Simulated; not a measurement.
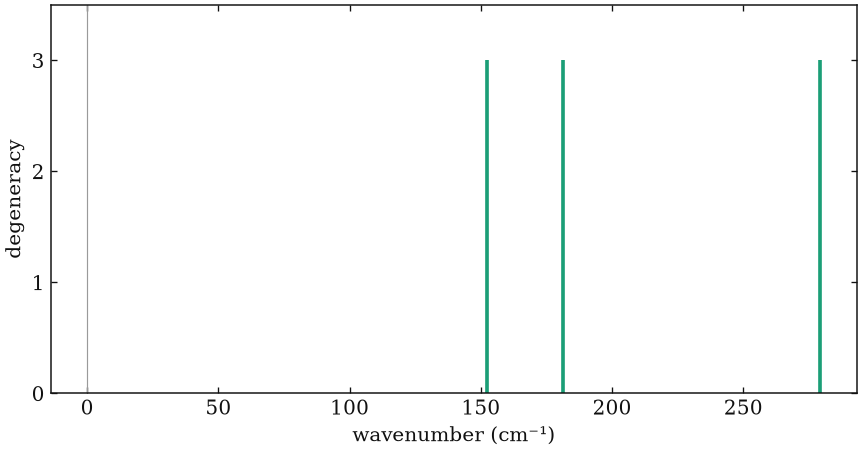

The figure shows the zone-centre optical phonon frequencies (the three acoustic modes are left out) for AlCu₃, space group Fm-3m (No. 225).

Starting cell:
```cif
data_structure
_symmetry_space_group_name_H-M 'P 1'
_symmetry_Int_Tables_number 1
_cell_length_a 4.1405
_cell_length_b 4.1405
_cell_length_c 4.1405
_cell_angle_alpha 60.000
_cell_angle_beta 60.000
_cell_angle_gamma 60.000
_cell_volume 50.19
loop_
_atom_site_label
_atom_site_type_symbol
_atom_site_fract_x
_atom_site_fract_y
_atom_site_fract_z
_atom_site_occupancy
Al1 Al 0.00000 0.00000 0.00000 1
Cu1 Cu 0.50000 0.50000 0.50000 1
Cu2 Cu 0.25000 0.25000 0.25000 1
Cu3 Cu 0.75000 0.75000 0.75000 1
```

Computed with an electronic-structure code: harmonic phonon frequencies at the zone centre with atoms at rest in the given cell, without the long-range term of polar modes, the three translations left out, imaginary frequencies are negative; plane waves with PAW datasets, Γ-centred k mesh. Level: PBE, no spin polarisation.

```csv
setting,value
wave cutoff,420 eV
k mesh,12×12×12
occupations,Fermi–Dirac
smearing width,0.15 eV
pressure,0 GPa
phonon method,linear response
```

This calculation gives: highest mode 279.4 cm⁻¹ and lowest optical mode 152.4 cm⁻¹.

Now the cell is compressed by 6.3 % in volume, to 11.76 Å³/atom, with shape and atoms relaxed (pressure 10 GPa against 0). How do these quantities change?

The highest mode rises from 279.4 to 315.0 cm⁻¹ (+13 %) and the lowest optical mode rises from 152.4 to 178.2 cm⁻¹ (+17 %). The shift of the highest mode amounts to a Grüneisen parameter of 1.85.

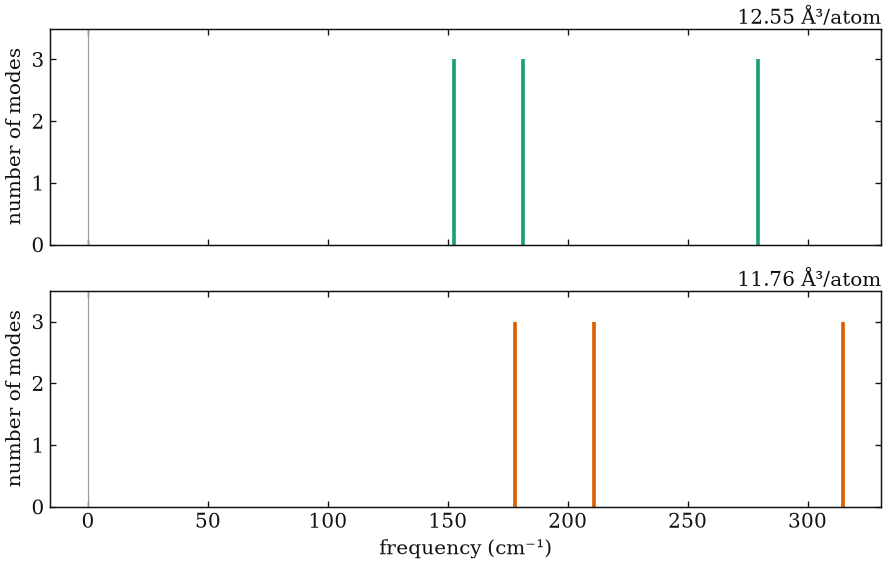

The two results together.

For both, limits of the calculation: metal sensitive to the k mesh.

Time and hardware: of two timed runs behind this (PBE phonon), the shorter took 1.7 min of wall time and the longer 2 min, on one thread of Intel Xeon at 2.7 GHz. Launch command: `dft run input.yaml --threads 1 --pin off --max-ram 3072MiB --backend cpu --events-out ev --progress --plain --runs-dir out`. The hosts were shared, and the program was a development build.
